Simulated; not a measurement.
System: a (011) slab cut from PtSe₂ (P-3m1), ended by PtSe₂ planes, 12 atoms in the cell.

```
Se Pt
1.0
     3.76031    0.00000    0.00000
    -1.88015    5.85286    0.00000
     0.00000    0.00000   23.51034
Se Pt
8 4
Direct
  0.98620 0.97248 0.32383
  0.71996 0.43965 0.33630
  0.34150 0.68284 0.44581
  0.05878 0.11763 0.44595
  0.66724 0.33441 0.55403
  0.38453 0.76922 0.55419
  0.00611 0.01250 0.66370
  0.73989 0.47970 0.67619
  0.35534 0.71065 0.33124
  0.70001 0.39996 0.44436
  0.02603 0.05211 0.55564
  0.37073 0.74150 0.66877
```

Computed with an electronic-structure code: DFT PBEsol, spin-orbit coupling, plane waves, PAW, 10×6×1 k mesh, 420 eV cutoff, Gaussian smearing of 0.1 eV.

What will the band structure look like? The path is X–Γ–Y–S–Γ.

A metal: 6 spinor bands cross the Fermi level along this path (the two partners of a degenerate pair count as two). The last band that the electron count would fill rises to 0.65 eV above the Fermi level at Γ, leaving holes there, and the next band dips to 0.14 eV below it between X and Γ, holding electrons: an overlap of 0.79 eV. Bands cross the Fermi level on every line of the path. At Γ the nearest levels lie 0.10 eV below and 0.12 eV above the Fermi level.

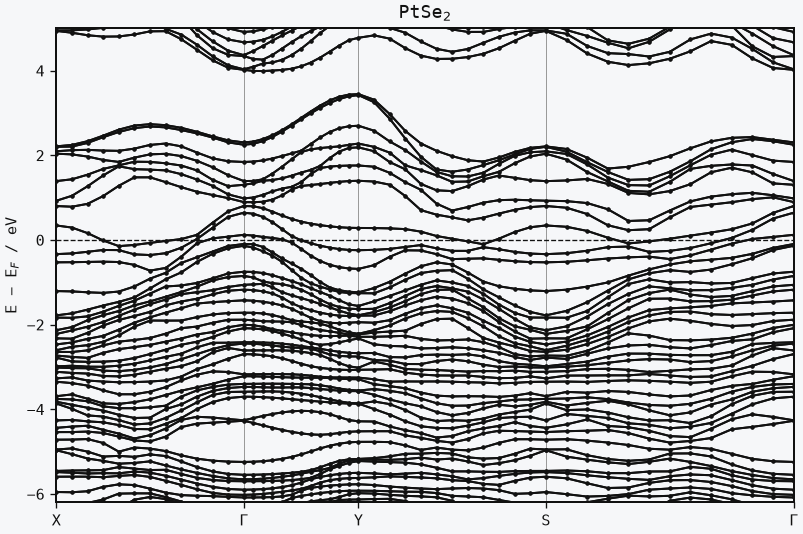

Band structure. Energies are counted from the Fermi level.

The PBEsol single point with spin-orbit coupling behind this (12 atoms in its input) needed 40 min on 4 threads of Intel Xeon at 2.5 GHz (Skylake/Cascade Lake), with a peak memory of 8.8 GiB. The command was `dft run input.yaml --threads 4 --pin off --max-ram 9216MiB --backend cpu --events-out ev --progress --plain --runs-dir out`. The host was shared with other jobs. The program was a development build.
